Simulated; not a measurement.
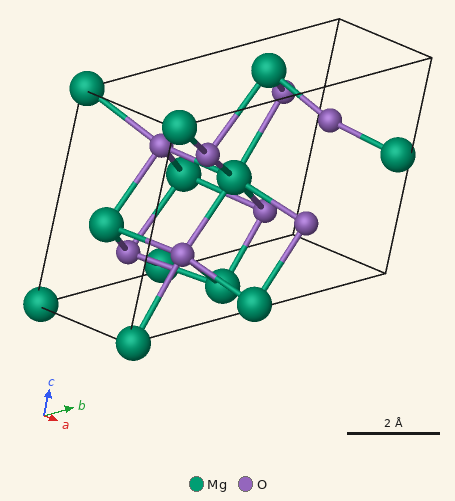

Starting frame of a dynamics run of MgO with a Mg vacancy (15 atoms in the cell, charge -2). It starts from the last geometry of an earlier run, with fresh velocities. Style: ball-and-stick. Shown: the reduced simulation cell, slightly off an axis. Bonds to atoms that aren't drawn are left out. Lengths and directions refer to the drawn axes.

Level of theory: DFT PBEsol, scalar-relativistic, plane waves, PAW.

Input file:
```yaml
accuracy: low
crystal:
  lattice:
    - [0.0, 4.24881, 4.24881]
    - [4.24881, 0.0, 4.24881]
    - [4.24881, 4.24881, 0.0]
  atoms:
    - { symbol: Mg, position: [0.00103406, 0.02097713, -0.00386735] }
    - { symbol: O, position: [0.29013698, 0.21469313, 0.22686489] }
    - { symbol: Mg, position: [-0.03093833, -0.04078367, 0.55788696] }
    - { symbol: O, position: [0.25837367, 0.27098299, 0.69661441] }
    - { symbol: Mg, position: [-0.00688376, 0.48936334, 0.02230182] }
    - { symbol: O, position: [0.2641938, 0.75372006, 0.23839726] }
    - { symbol: Mg, position: [0.01614601, 0.48880366, 0.44958848] }
    - { symbol: O, position: [0.22437443, 0.74262877, 0.78605027] }
    - { symbol: O, position: [0.74285057, 0.25248127, 0.28420549] }
    - { symbol: Mg, position: [0.49468026, 0.01589509, 0.45560174] }
    - { symbol: O, position: [0.75212666, 0.26518226, 0.74500897] }
    - { symbol: Mg, position: [0.51134376, 0.54252258, 0.00224929] }
    - { symbol: O, position: [0.75656569, 0.72979566, 0.2762583] }
    - { symbol: Mg, position: [0.48850487, 0.50356708, 0.51435825] }
    - { symbol: O, position: [0.75104816, 0.7396083, 0.74945766] }
total_charge: -2
basis:
  ecutwfc: 420.0
kpoints:
  mp_grid: { grid: [2, 2, 2] }
hamiltonian:
  xc: pbesol
scf:
  occupations: { method: fermi_dirac, width: 0.05 }
  lower_state_search: "off"
md:
  timestep: 1
  n_steps: 390
  ensemble: nve
  temperature: 1920.0
  initial_velocities: maxwell_boltzmann
  seed: 286222
```

Run as
```bash
dft run input.yaml --threads 1 --pin off --max-ram 3072MiB --backend cpu --events-out ev --progress --plain --runs-dir out
```

Q: What does the trajectory do?

A: Over the second half the temperature averages 1590 K (spread ±284 K). The potential energy in the second half lies on average 39.8 meV per atom above the first frame. Root-mean-square distances from the starting positions over the second half, with the common drift of all atoms taken out: Mg 0.32 Å, O 0.27 Å. That is small against the typical shortest distance between atoms in the first frame, about 1.9 Å: the atoms vibrate about their sites and the arrangement holds.

Along the run (each row but the first and the last is the mean over the interval that it begins):

| time (fs) | potential energy (meV/atom) | T (K) |
| --- | --- | --- |
| 0.0 | 0.0 | 1920 |
| 39.0 | 40.2 | 1588 |
| 78.0 | 48.0 | 1523 |
| 117.0 | 36.4 | 1619 |
| 156.0 | 34.7 | 1633 |
| 195.0 | 45.3 | 1545 |
| 234.0 | 27.4 | 1693 |
| 273.0 | 37.6 | 1609 |
| 312.0 | 56.3 | 1454 |
| 351.0 | 31.9 | 1656 |
| 390.0 | 61.8 | 1409 |

The paths of the atoms:

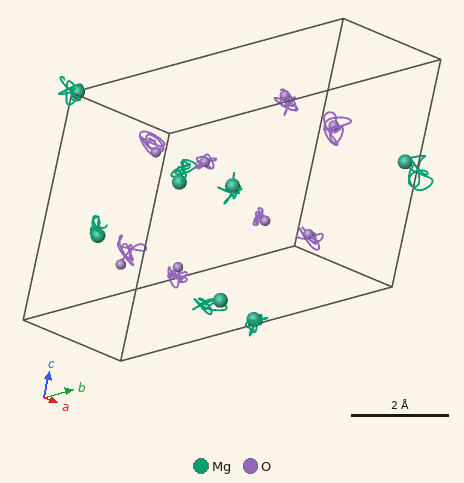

Limits of the set-up: the program's low-accuracy preset was used; the periodic images lie only 6.0 Å apart, so the values are limited by the cell's size; the cell is charged, on a uniform background, and energies carry no finite-size correction.

The run took about 11 core-minutes on a shared host.
